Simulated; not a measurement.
System: Al$_{2}$Cu.

Input file:

```
crystal:
  lattice:
    - [-2.0303375, 2.0303375, 2.851094]
    - [2.0303375, -2.0303375, 2.851094]
    - [2.0303375, 2.0303375, -2.851094]
  atoms:
    - { symbol: Cu, position: [0.5, 0.5, 0.0] }
    - { symbol: Al, position: [0.25, 0.75, 0.5] }
    - { symbol: Al, position: [0.75, 0.25, 0.5] }
hamiltonian:
  xc: pbesol
  pseudopotentials: { kind: paw }
kpoints:
  mp_grid: { grid: [9, 9, 9] }
scf:
  occupations: { method: fermi_dirac, width: 0.05 }
output:
  forces: true
  stress: true
  eigenvalues: true
  write_density: true
  write_potential: true
  elf: true
  volumetric_format: npy
relax:
  f_tol: 0.01
  max_steps: 40
  cell: { stress_tol: 0.05, p_target: 20.0 }
```

Run with:

```sh
dft run input.yaml --threads 2 --pin off --max-ram 5632MiB --backend cpu --events-out ev --progress --plain --runs-dir out
```

Below, planes, directions and counts refer to the conventional cell (a = 3.87 Å, b = 3.87 Å, c = 5.45 Å, α = 90.00°, β = 90.00°, γ = 90.00°).

The fields are those of the run's last geometry, not of the input's.

Space group I4/mmm; a cell that goes back to a database of computed crystals (as listed there, or changed since), not necessarily the ambient phase; computed pressure about 20 GPa in this cell.

All numbers below come from Kohn-Sham DFT of a periodic cell, PBEsol, built-in PAW.

What will maps of the valence pseudo-density and electron localisation function show?

Al–Cu (2.37 Å): ρ is about 0.39 e/Å³ halfway; the ELF peaks at about 0.65 between the atoms.

Metal or insulator at this level of theory?

It is metallic or semimetallic at this level of theory: no gap opens.

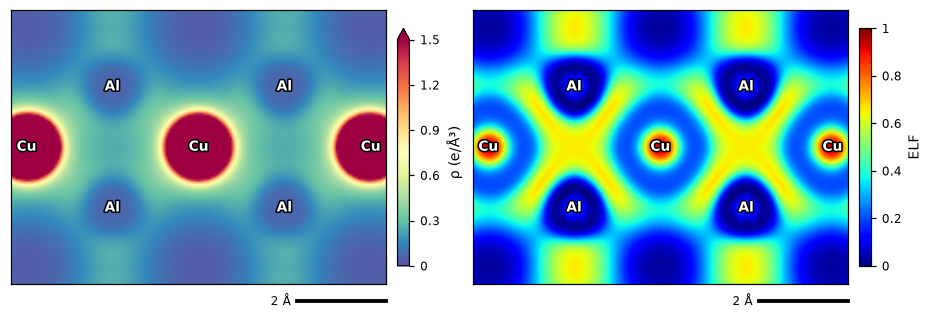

Computed valence pseudo-density and electron localisation function on the (100) plane of the conventional cell, in this order. 

The density is the valence pseudo-density of a PAW calculation; it isn't the true density close to the nuclei.

Time and hardware: the PBEsol cell relaxation behind this (3 atoms in its input) took 22 s (wall time) on 2 threads of Arm Neoverse N1, with a peak memory of 0.37 GiB. The host was shared with other jobs. The program was a development build.
